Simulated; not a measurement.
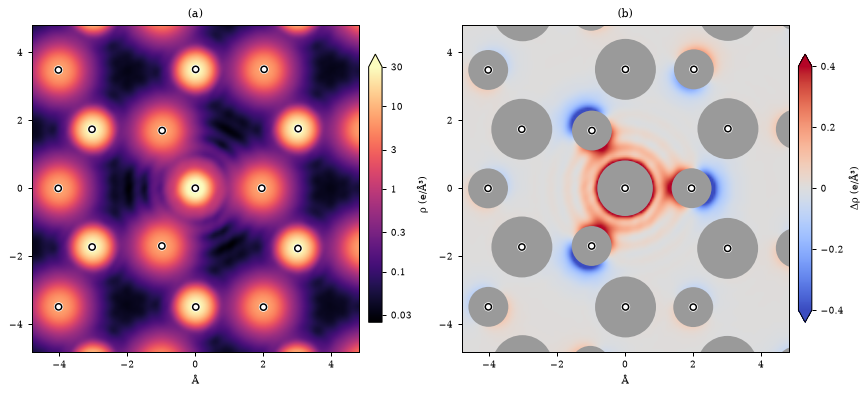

A point defect in MgO, in a 48-site supercell (relaxed): (a) valence pseudo-density and (b) its difference from the perfect crystal, on a plane through the defect site (centre) and two of its neighbours; periodic copies of the defect may show near the edges. Circles mark nuclei; grey discs cover the cores in (b).

Host space group P6_3/mmc; k mesh 2×2×2, Gaussian smearing of 0.05 eV; spin-polarised. The host cell comes from a database of computed structures, not from a measurement. Periodic copies of the defect are only 7.3 Å apart, so its states may overlap. The defect started at one place with small seeded moments; other sites and spin states weren't tried.

Level of theory: DFT PBE, scalar-relativistic, plane waves, PAW.

Q: Which defect is it: an oxygen vacancy, Ga on a magnesium site or interstitial H?

A: Ga on a magnesium site: the site holds an atom whose density differs from that of its host twins. Counted by group (filled d shells left out), the cell holds 1 valence electron more than the perfect one, and a moment of 0.2 μB.

Time and hardware: 3 timed runs behind this (inputs of 48 atoms) took 12 s to 3.6 min of wall time each, on 4 threads of Intel Xeon Platinum 8175M (Skylake/Cascade Lake). The machines were shared with other jobs. The program was a development build.
